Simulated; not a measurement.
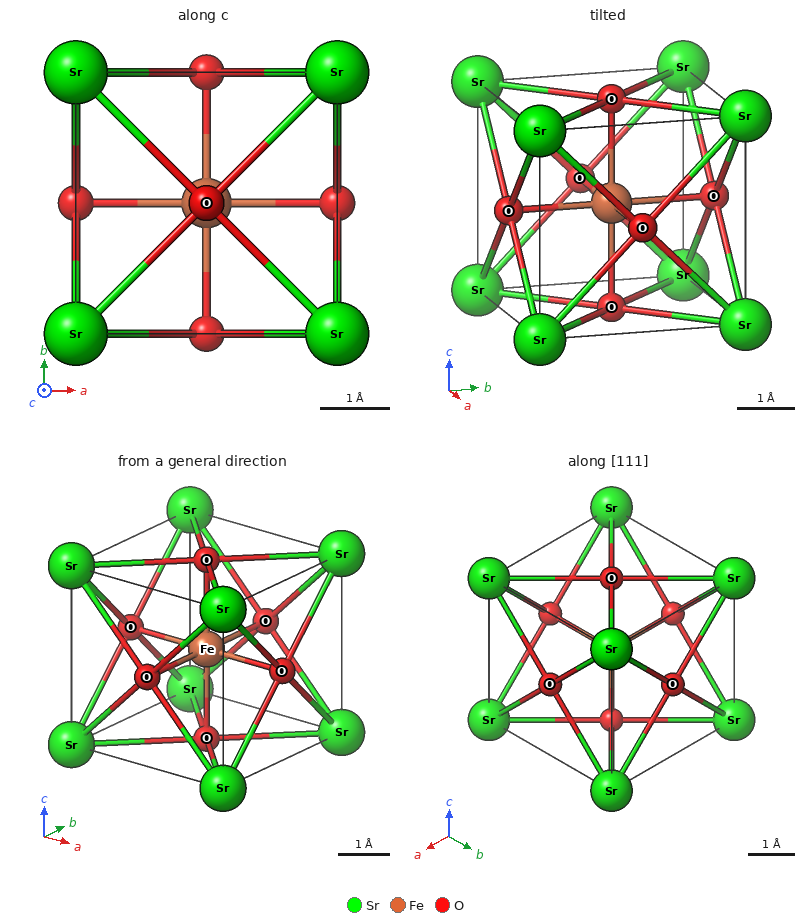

The image is a ball-and-stick drawing of a crystal, viewed along the c axis, slightly off an axis, from a general direction and along [111]. The wireframe shows the conventional unit cell.

Cell parameters: a = 3.83 Å, b = 3.83 Å, c = 3.83 Å, α = 90.00°, β = 90.00°, γ = 90.00°.

Pairs joined by sticks: Fe–O up to 2.41 Å, O–Sr up to 3.39 Å (cut-off distances).

### Find the formula by counting the atoms in the cell.

SrFeO3. The cell holds 1 Sr, 1 Fe, 3 O, counting shared atoms by their share.

### State the space group and its number.

Pm-3m (No. 221), with Sr on 1a, Fe on 1b and O on 3c.

### Which textbook structure type do you recognise?

Cubic perovskite.

### What is Fe bonded to?

Six O in an octahedral arrangement at about 1.9 Å.

### How do the bonded atoms link up through the crystal?

The bonds build a three-dimensional framework.

The initial geometry was a structure listed in the Materials Project. Earlier steps of the study may have refined or changed the cell and positions. It was set up as input for a calculation with the program.

Run time: the LDA single point behind this (5 atoms in its input) was stopped at its time limit after 45 s of wall time on one thread (processor not recorded). The command was `dft run input.yaml --threads 1 --pin off --max-ram 1331MiB --backend cpu --events-out ev --progress --plain --runs-dir out`. The program was a development build.
